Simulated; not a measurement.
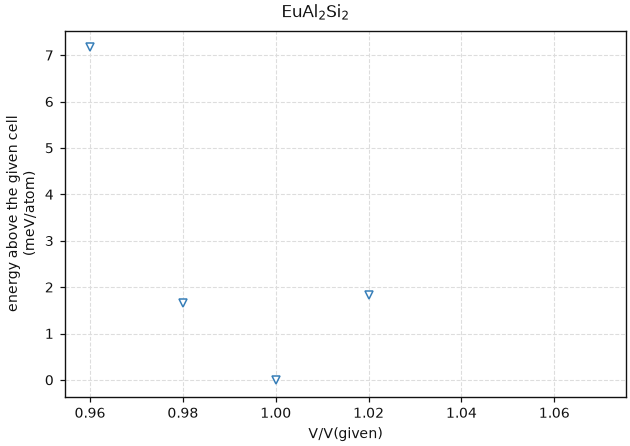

The picture above shows the energy above the given cell against V/V(given) for EuAl₂Si₂, space group P-3m1 (No. 164).

Starting cell:
```cif
data_structure
_symmetry_space_group_name_H-M 'P 1'
_symmetry_Int_Tables_number 1
_cell_length_a 4.1784
_cell_length_b 4.1784
_cell_length_c 7.0897
_cell_angle_alpha 90.000
_cell_angle_beta 90.000
_cell_angle_gamma 120.000
_cell_volume 107.20
loop_
_atom_site_label
_atom_site_type_symbol
_atom_site_fract_x
_atom_site_fract_y
_atom_site_fract_z
_atom_site_occupancy
Eu1 Eu 0.00000 0.00000 0.00000 1
Al1 Al 0.33333 0.66667 0.63073 1
Al2 Al 0.66667 0.33333 0.36927 1
Si1 Si 0.33333 0.66667 0.26839 1
Si2 Si 0.66667 0.33333 0.73161 1
```

How it was computed, with an electronic-structure code: plane-wave density functional theory, PAW datasets, Gaussian smearing 0.05 eV: equation of state, the given cell scaled in volume with shape and atoms relaxed at each volume (as far as symmetry leaves them free); third-order Birch-Murnaghan fit. Level: r2SCAN, collinear spin. The state reached is ferromagnetic.

- PAW set: soft_2
- wave cutoff: 500 eV
- k mesh: 8×8×4

V(given) is 21.44 Å³/atom.

The points at V/V(given) 1.04 and 1.07 are left out of the plot. What values does the calculation give there?

```
V/V(given)  energy above the given cell (meV/atom)
      1.04                                    6.80
      1.07                                   19.31
```

Note: not tested for a lower state.

Timing: 6 of the runs behind this (inputs of 5 atoms) took 49 to 56 s of wall time each (median 52 s), on 4 threads of Arm Neoverse V1. Launch command: `dft run input.yaml --threads 4 --pin off --max-ram 7168MiB --backend cpu --events-out ev --progress --plain --runs-dir out`. The hosts were shared, so the times are rough. The program was a development build.
